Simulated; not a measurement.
The coordinates of a crystal:

```cif
data_structure
_symmetry_space_group_name_H-M 'R -3 m :H'
_symmetry_Int_Tables_number 166
_cell_length_a 3.1500
_cell_length_b 3.1500
_cell_length_c 7.3739
_cell_angle_alpha 90.000
_cell_angle_beta 90.000
_cell_angle_gamma 120.000
_cell_volume 63.37
loop_
_atom_site_label
_atom_site_type_symbol
_atom_site_symmetry_multiplicity
_atom_site_Wyckoff_symbol
_atom_site_fract_x
_atom_site_fract_y
_atom_site_fract_z
_atom_site_occupancy
Nb1 Nb 3 b 0.33333 0.66667 0.16667 1
N1 N 3 a 0.00000 0.00000 0.00000 1
```

Summarise the structure in words.

Its composition is NbN. It takes space group R-3m (No. 166) on a rhombohedral (trigonal R) lattice. Atoms per cell: 6 (3 Nb, 3 N). Nb is coordinated by six N in an octahedral arrangement at 2.19 Å. About every N there are six Nb in an octahedral arrangement at 2.19 Å. Some metal-metal contacts may not be counted. The bonds build a three-dimensional framework.

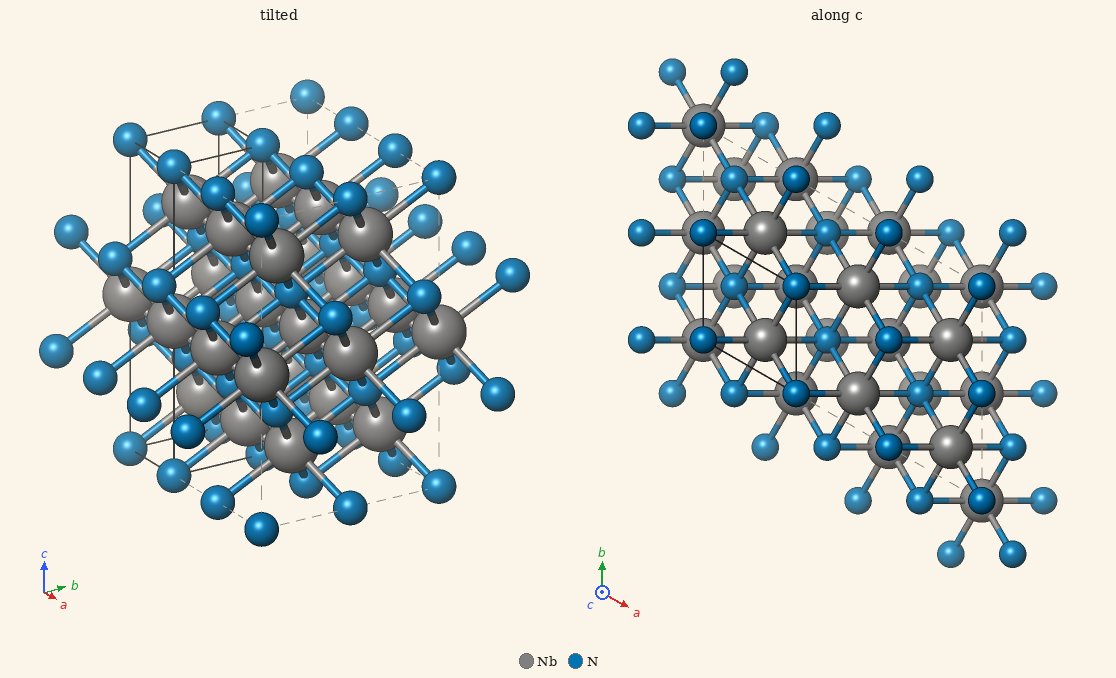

The figure gives a ball-and-stick picture of the atoms, viewed slightly off an axis and along the c axis. The structure is repeated 3×2×1 times; solid lines mark one conventional unit cell. Some neighbours outside the box are added. Colours: niobium grey, nitrogen blue.

Its origin is a structure as deposited in the Crystallography Open Database. The cell was then strained or its atoms displaced on purpose. The program was used for an electronic-structure calculation on it.

At this level of theory the cell isn't at rest (stretched, at -7 GPa), so its distances can differ from those at equilibrium, the more so the softer the solid.

Timing: the run behind this (2 atoms in its input) took 6.3 s of wall time on one thread of Arm Neoverse V1, with a peak memory of 0.38 GiB. The command was `dft run input.yaml --threads 1 --pin off --max-ram 3072MiB --backend cpu --events-out ev --progress --plain --runs-dir out`. The host was shared, and the program was a development build.
